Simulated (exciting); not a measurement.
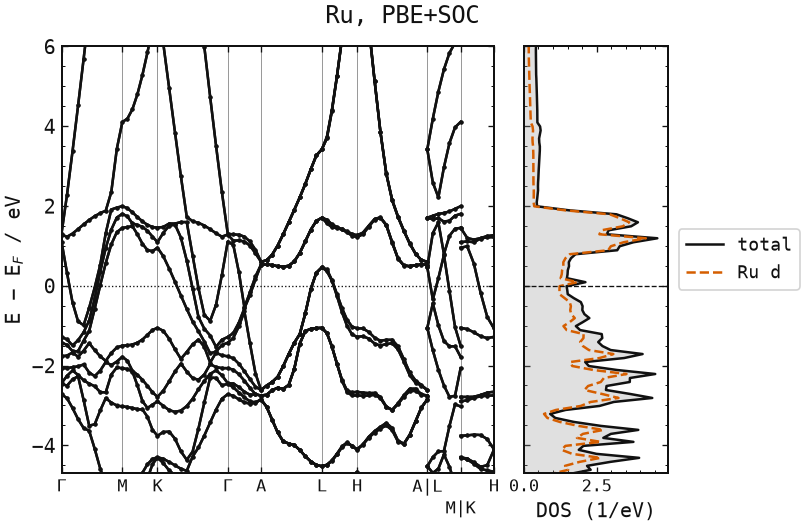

Band structure and density of states. Energies are counted from the Fermi level. The partial curves are projected inside the muffin-tin spheres; the rest of the total lies in parts that aren't drawn and between the spheres.

**Which Bravais lattice do the labels of the path belong to?**

A hexagonal (primitive) lattice: the path Γ–M–K–Γ–A–L–H–A|L–M|K–H runs through the special points of its Brillouin zone.

System: hcp Ru, space group P6_3/mmc (No. 194), 2 atoms in the cell.

```cif
data_structure
_symmetry_space_group_name_H-M 'P6_3/mmc'
_symmetry_Int_Tables_number 194
_cell_length_a 2.7058
_cell_length_b 2.7058
_cell_length_c 4.2819
_cell_angle_alpha 90.000
_cell_angle_beta 90.000
_cell_angle_gamma 120.000
_cell_volume 27.15
loop_
_atom_site_label
_atom_site_type_symbol
_atom_site_symmetry_multiplicity
_atom_site_Wyckoff_symbol
_atom_site_fract_x
_atom_site_fract_y
_atom_site_fract_z
_atom_site_occupancy
Ru1 Ru 2 c 0.66667 0.33333 0.75000 1
```

exciting sodium; PBE, all-electron LAPW+lo, shipped species files, valence relativity iora*, spin-orbit coupling, no magnetisation, 8×8×5 k mesh, Fermi-Dirac smearing of 0.05 eV.

**Is there a gap at the Fermi level?**

A metal: bands cross the Fermi level along this path.

**Which states dominate at the Fermi level?**

By projected weight, the states within 0.3 eV of the Fermi level are Ru d almost alone (inside the spheres).

The k mesh is thin for a metal, so its Fermi level is uncertain by some hundredths of an eV. The k mesh is thin for a density of states, so fine features aren't converged. Bands are joined in order of energy, so crossings between the computed points show as kinks or gaps.

Run time: the PBE band structure with spin-orbit coupling behind this (2 atoms in its input) needed 4.3 min of wall time on one thread of Arm Neoverse V2. Command: `OMP_NUM_THREADS=1 exciting_smp`. The host was shared, so the time is rough.
